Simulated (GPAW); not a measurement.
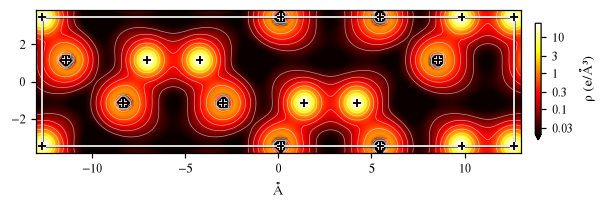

The valence charge density (pseudo) on a plane through atoms (crosses mark nuclei in the plane).

Level of theory: Kohn-Sham DFT of a periodic cell, PBE, GPAW PAW data sets (gpaw-data 1.2.1) in GPAW 26.7.0.

Candidates:
A. SnP, a = 3.84 Å, b = 3.84 Å, c = 6.07 Å, α = 90.00°, β = 90.00°, γ = 90.00°. Space group I4mm; a cell that goes back to a database of computed crystals (as listed there, or changed since), not necessarily the ambient phase.
B. InSe, a = 4.00 Å, b = 4.00 Å, c = 25.32 Å, α = 90.00°, β = 90.00°, γ = 120.00°. Space group R3m; not relaxed (largest force 0.4 eV/Å); computed pressure about 2 GPa in this cell.
C. Cu, a = 3.62 Å, b = 3.62 Å, c = 3.62 Å, α = 90.00°, β = 90.00°, γ = 90.00°. Space group Fm-3m; computed pressure about 3 GPa in this cell.

Which system is this?

Candidate B: InSe on the (110) plane of the conventional cell, which holds In and Se. In–Se (2.63 Å): the density is about 0.41 e/Å³ at the midpoint. In–In (2.82 Å): the density is about 0.33 e/Å³ at the midpoint.

Run times: 3 timed runs behind this needed 8.2 s to 16 min of wall time each, on one thread of various AMD EPYC and Arm Neoverse processors. The hosts were shared with other jobs, which can slow a run.
